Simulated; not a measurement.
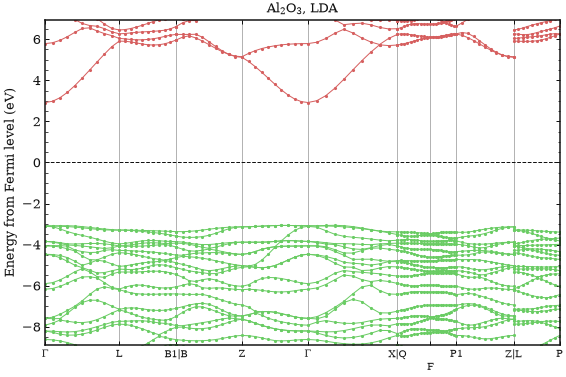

Band structure of Al2O3, space group R-3 (No. 148), 10 atoms in the primitive cell (a = 4.798 Å, c = 13.388 Å (hexagonal axes)). Method: LDA, built-in PAW, no spin polarisation, no spin-orbit coupling, 5×5×5 k mesh, 420 eV cutoff. Energies are counted from the Fermi level.

The bands leave a gap. The gap along this path is 5.98 eV, from the valence-band top between Γ and X to the conduction-band bottom at Γ; the smallest direct gap, at Γ, is only slightly larger at 6.00 eV. At Γ the top valence band lies only 0.02 eV lower. The top valence band spans 0.4 eV and the lowest conduction band 3.3 eV. The direct gaps are 9.64 eV at P, 9.20 eV at L and 6.00 eV at Γ.

The PAW data sets were made with another functional. LDA, GGA and most meta-GGA functionals understate gaps. The cell is at −4 GPa in this functional. The usual form of Al2O3 is corundum. In reduced coordinates of the cell that was run, L is (0.5, 0, 0), B1 is (0.5, 0.231, −0.231), B is (0.769, 0.5, 0.231), Z is (0.5, 0.5, 0.5), X is (0.365, 0, −0.365), Q is (0.635, 0.365, 0), F is (0.5, 0.5, 0), P1 is (0.635, 0.635, 0.231) and P is (0.769, 0.365, 0.365).

Time and hardware: a run of the LDA band structure behind this (10 atoms in its input) took 4.6 s of wall time on 4 threads of Arm Neoverse V1, with a peak memory of 0.49 GiB. The command was `dft run input.yaml --threads 4 --pin off --max-ram 11264MiB --backend cpu --events-out ev --progress --plain --runs-dir out`. The host was shared with other jobs. The program was a development build.
